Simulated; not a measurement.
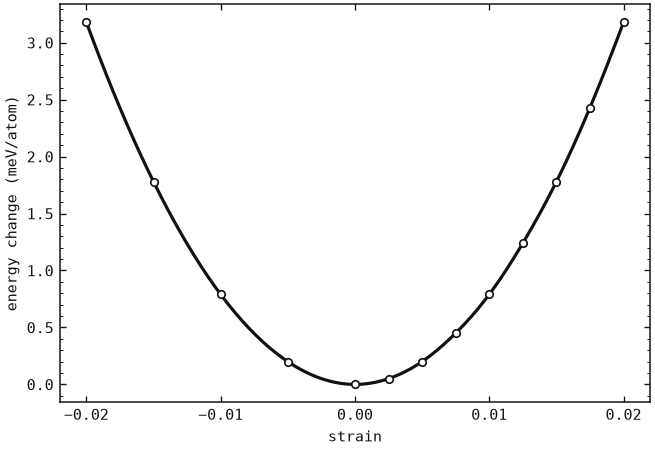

Plotted: energy change against strain for MoN₂, space group P4/mbm (No. 127).

Starting cell:
```
CELL_PARAMETERS angstrom
4.28665 0.00000 0.00000
0.00000 4.28665 0.00000
0.00000 0.00000 2.72843
ATOMIC_POSITIONS crystal
Mo 0.50000 0.50000 0.00000
Mo 0.00000 0.00000 0.00000
N 0.88730 0.38730 0.50000
N 0.11270 0.61270 0.50000
N 0.38730 0.11270 0.50000
N 0.61270 0.88730 0.50000
```

Computed with an electronic-structure code: homogeneous strain of a crystal along one Voigt pattern with engineering shear, fractional coordinates fixed, by plane-wave density functional theory with PAW datasets, free energies less that of the undisturbed cell, pressure positive in compression; scalar-relativistic. Level: PBEsol, no spin polarisation.

wave cutoff 420 eV; k mesh 12×12×18; occupations Gaussian; smearing width 0.15 eV; k shift (0, 0, 0) (mesh steps); start relaxed; strain pattern (0, 0, 0, 0, 0, 1) (xx yy zz yz xz xy with engineering shear).

The points at strain −0.015, −0.005, 0.01 and 0.02 follow from computed ones by symmetry.

From this curve and the settings, what does the calculation give for the tensile stress summed over the strain pattern and pressure at the same points?

The tensile stress summed over the strain pattern rises from −6.1 GPa at strain −0.0200 to 6.1 GPa at 0.0200, and changes sign near 0.0000. The pressure goes from 0.270 GPa at strain −0.0200 to 0.270 GPa at 0.0200, not monotonically, with a low of 0.103 GPa at 0.0000.

```tsv
strain	tensile stress summed over the strain pattern (GPa)	pressure (GPa)
-0.0200	-6.1	0.270
-0.0150	-4.6	0.196
-0.0100	-3.0	0.144
-0.0050	-1.5	0.113
0.0000	0.0	0.103
0.0025	0.8	0.105
0.0050	1.5	0.113
0.0075	2.3	0.126
0.0100	3.0	0.144
0.0125	3.8	0.167
0.0150	4.6	0.196
0.0175	5.3	0.230
0.0200	6.1	0.270
```

Run times: 9 of the runs behind this (PBEsol single point; inputs of 6 atoms) took 30 to 33 s of wall time each (median 32 s), on one thread of Arm Neoverse V1. Launch command: `dft run input.yaml --threads 1 --pin off --max-ram 2560MiB --backend cpu --events-out ev --progress --plain --runs-dir out`. The hosts were shared, and the program was a development build.
